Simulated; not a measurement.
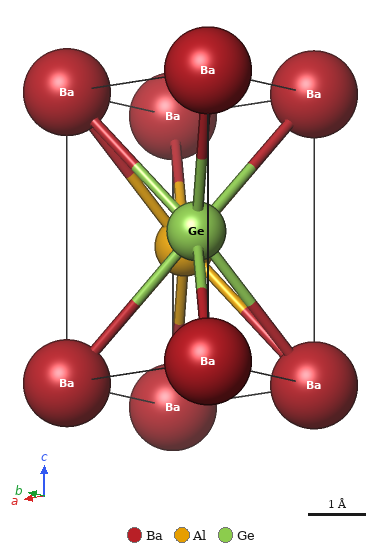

The starting point is solid BaAlGe (set up in P-6m2). A ball-and-stick model of the cell of the calculation, seen from a free direction.

Method: DFT PBE, scalar-relativistic, plane waves, PAW. Settings: plane-wave cutoff 420 eV; occupations gaussian; smearing width 0.1 eV; no spin polarisation. The k-mesh is chosen for each cell (12×12×8, 12×12×10).

Change: The crystal is put under a hydrostatic pressure of 15 GPa. Cell and atoms are relaxed at that pressure.

Predict the response.

Answer. Energy change: +220 meV per atom. (The two runs use different k-meshes.) The pressure goes from 0.0 to 15.0 GPa. Both are metals. The drawn cell changes as follows: a = b 4.382 → 4.152 Å (−5.2 %), c 5.174 → 4.626 Å (−10.6 %); the volume changes by −19.7 %. No atom moves by more than 0.005 Å relative to the cell. Some distances before and after: Ba–Ge 3.618 → 3.331 Å, Al–Ba 3.618 → 3.331 Å, Al–Ge 2.530 → 2.397 Å. The space group stays P-6m2 (No. 187).

The changed structure in the same view:

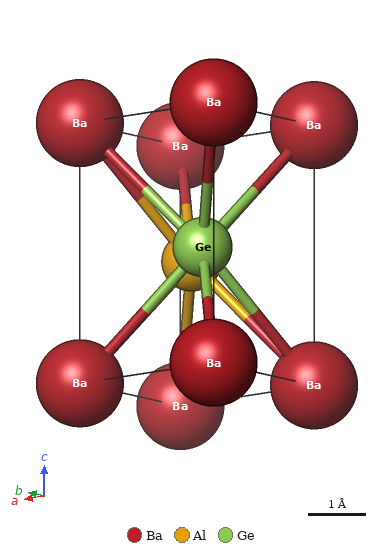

Run times: of two of the runs behind this (inputs of 3 atoms), the shorter took 67 s of wall time and the longer 98 s, on one thread (processor not recorded). For example: PBE cell relaxation, 67 s. The program was a development build.
